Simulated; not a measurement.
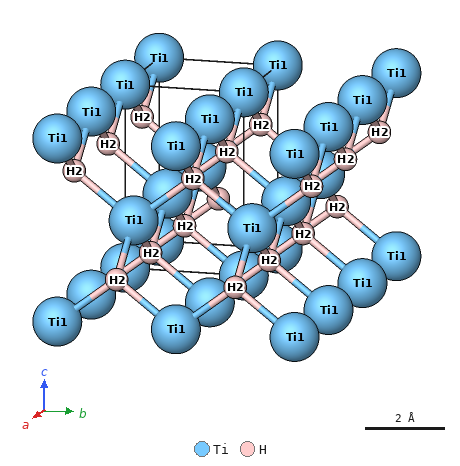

The starting point is a symmetric starting cell of TiH (made from another compound by putting Ti in place of Zr). The picture is a ball-and-stick view of the conventional cell (2 times the calculation's cell), repeated 3 × 2 × 1 with one cell outlined, seen slightly off an axis. Lengths and directions refer to the drawn axes.

Method: DFT PBEsol, scalar-relativistic, plane waves, PAW. Settings: plane-wave cutoff 420 eV; k-point mesh 18 × 18 × 18; occupations gaussian; smearing width 0.1 eV; no spin polarisation.

Now this is done to it. All lengths are scaled by +4.7 % (volume +14.6 %), the atoms keeping their fractional coordinates. No relaxation follows. The starting cell wasn't computed here and needn't be at equilibrium, so the pressure needn't be due to the change alone.

Question: What does the calculation give for the changed structure?

Answer: The pressure is −22.9 GPa (not all of it need come from the change, since the unchanged cell can be under pressure at this level too). The principal stresses (compression positive) are −24.6 GPa along c and −22.1 GPa across it. All forces vanish by symmetry. Near-neighbour distances before and after: H–Ti 1.976 → 2.068 Å. The space group stays I-4m2 (No. 119).

Drawn alike, the variant:

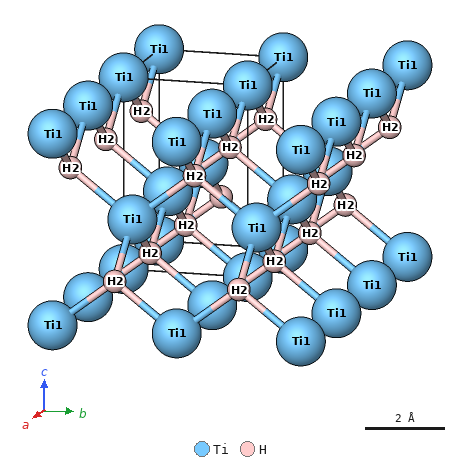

Cost: the PBEsol single point behind this (2 atoms in its input) needed 28 s on one thread (processor not recorded). Command: `dft run input.yaml --threads 1 --pin off --max-ram 1331MiB --backend cpu --events-out ev --progress --plain --runs-dir out`. The program was a development build.
